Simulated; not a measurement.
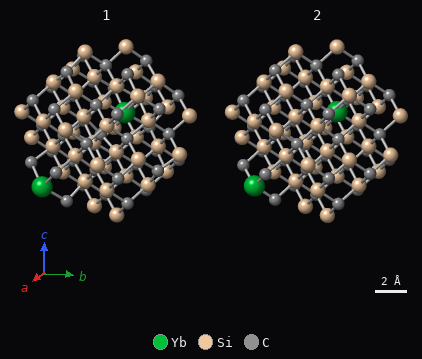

Two geometries of a defect cell of composition YbSi₁₅C₁₆, drawn at one scale. One is the start of a relaxation, the other its converged end. A ball-and-stick model of the atoms within 5.8 Å of the atom that moves most (axes of the conventional cell (2 times the calculation's cell) (origin shifted)), seen slightly off an axis. Lengths and directions refer to the drawn axes.

Computed with an electronic-structure code, DFT PBE+U, scalar-relativistic, plane waves, PAW. Set-up: plane-wave cutoff 420 eV; k-point mesh 2 × 2 × 2; occupations gaussian; smearing width 0.02 eV; mesh shifted by (0.5, 0.5, 0.5); U Yb 6.0 eV; collinear spin; atoms relaxed in a fixed cell; force threshold 0.03 eV/Å; at most 40 steps.

Which one is relaxed?

Answer. Structure 1 is the relaxed one. After 18 accepted moves (19 points after the start) the energy has fallen by 4.242 eV per cell of the calculation. Largest force component: 4.7 eV/Å at the start, 0.0034 eV/Å at the end. The line search rejected the trial step at point 13 of the run, counted from 0. The forces were under the threshold at step 4 (counted from 0), but the run went on from there. A C atom moves most: 0.41 Å along [1 −1 −1]. Largest moves by element: C 0.41 Å, Yb 0.11 Å, Si 0.07 Å. The cell doesn't change. Among the contacts that change: C–Yb 1.896 → 2.196 Å, C–Si 1.896 → 1.830 Å, C–Si 1.896 → 1.858 Å, C–Si 1.896 → 1.910 Å. Among the angles between lasting bonds that change: C–Si–C 109.5° → 97.3°, Yb–C–Si 109.5° → 98.5°, Si–C–Si 109.5° → 117.9°. The run may lie on a higher electronic state than the lowest, so the end point isn't shown to be the ground-state structure.

Limits of the set-up: the periodic images lie only 7.6 Å apart, so the values are limited by the cell's size.

Run time: the PBE+U relaxation behind this (32 atoms in its input) took 5.8 min of wall time on 8 threads of Arm Neoverse V2, with a peak memory of 1.6 GiB. Launch command: `dft run input.yaml --threads 8 --pin off --max-ram 16384MiB --backend cpu --events-out ev --progress --plain --runs-dir out`. The host was shared, and the program was a development build.
